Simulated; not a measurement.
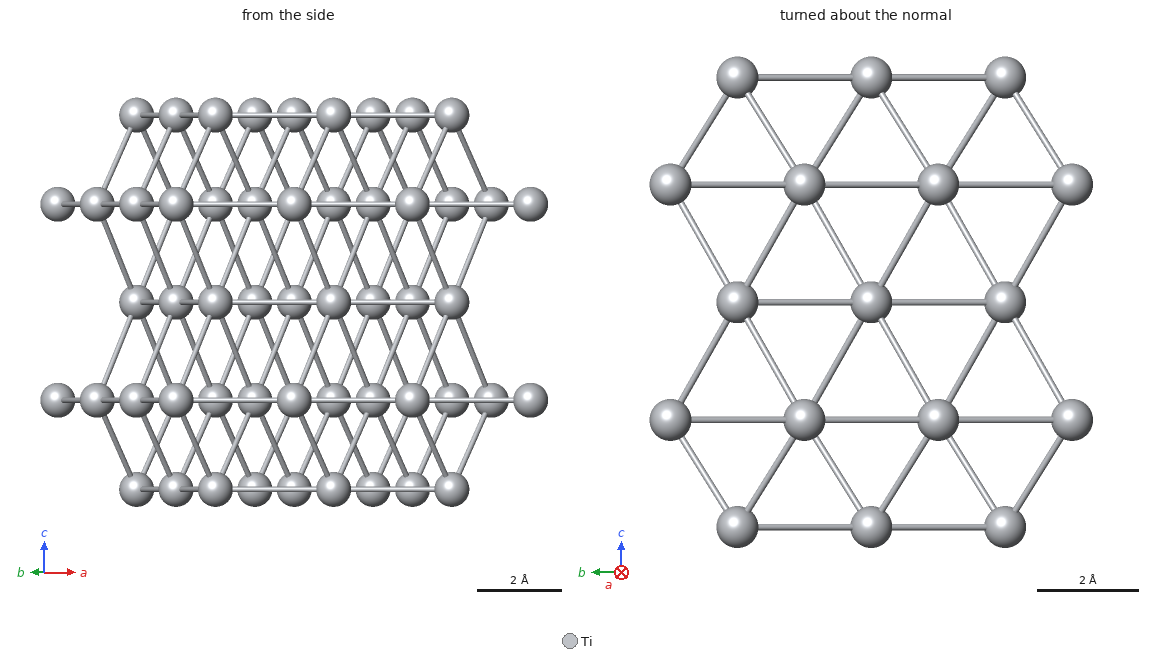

A ball-and-stick picture of a periodic slab, seen from the side and turned about the normal. The surface normal points up in side views; the vacuum is left out. 3×3 cells are drawn in the plane, with atoms at the edges repeated.

The cell holds 5 Ti. The slab was cut from bulk Ti (Im-3m).

How far apart are the outermost atoms along the normal?

About 9 Å from the lowest to the highest atom.

What layers make up the slab, from top to bottom?

Five planes: Ti / Ti / Ti / Ti / Ti.

Along which plane was the crystal cut?

(1 1 0).

Calculation details: unnamed code, DFT r2SCAN, scalar-relativistic, plane waves, PAW; plane waves up to 500 eV, k-points on a 13×13×1 grid, Gaussian smearing of 0.1 eV, no spin polarisation.

Estimate the work function for the two faces.

4.46 eV on both faces.

The cell started as a measured structure from the Crystallography Open Database, from which, or from its relaxed cell, a slab was cut. The atoms were relaxed in a fixed cell with DFT r2SCAN, scalar-relativistic, plane waves, PAW.

Time and hardware: the r2SCAN relaxation behind this (5 atoms in its input) took 9.4 min (wall time) on one thread of Intel Xeon at 2.5 GHz (Skylake/Cascade Lake), with a peak memory of 1.1 GiB. The host was shared, and the program was a development build.
